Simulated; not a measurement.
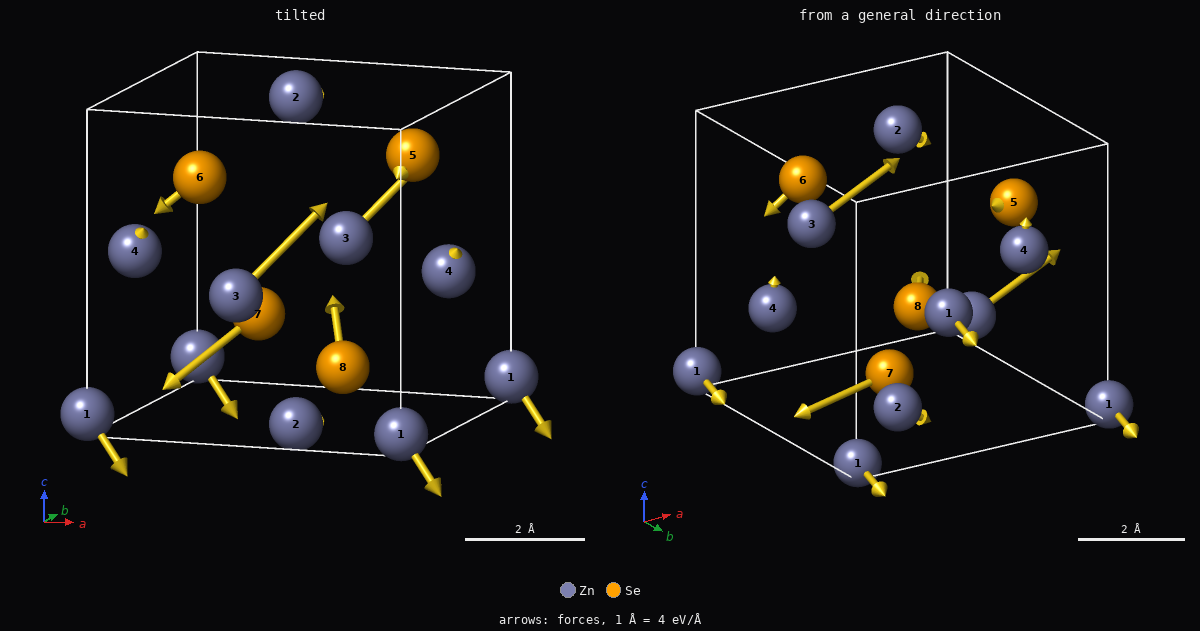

An orthographic spheres-only view of the structure, slightly off an axis and from a general direction. The wireframe shows the simulation cell. The arrows are the computed forces on the atoms.

System: ZnSe. Level of theory and settings: unnamed code, DFT PBEsol, scalar-relativistic, plane waves, PAW, a basis cut at 420 eV, k-mesh 6×6×6, Gaussian smearing of 0.05 eV, no spin polarisation.

> Is the structure at rest?

No. The atoms still feel forces of up to about 7.3 eV/Å, far above a usual threshold of 0.01 to 0.03 eV/Å.

The structure was taken from a structure as deposited in the Crystallography Open Database. The cell was then strained or its atoms displaced on purpose. The program was used for an electronic-structure calculation on it.

Run time: the PBEsol single point behind this (8 atoms in its input) took 68 s of wall time on one thread of Intel Xeon 6975P-C (Granite Rapids), with a peak memory of 1.1 GiB. The host was shared, so the time is rough. The program was a development build.
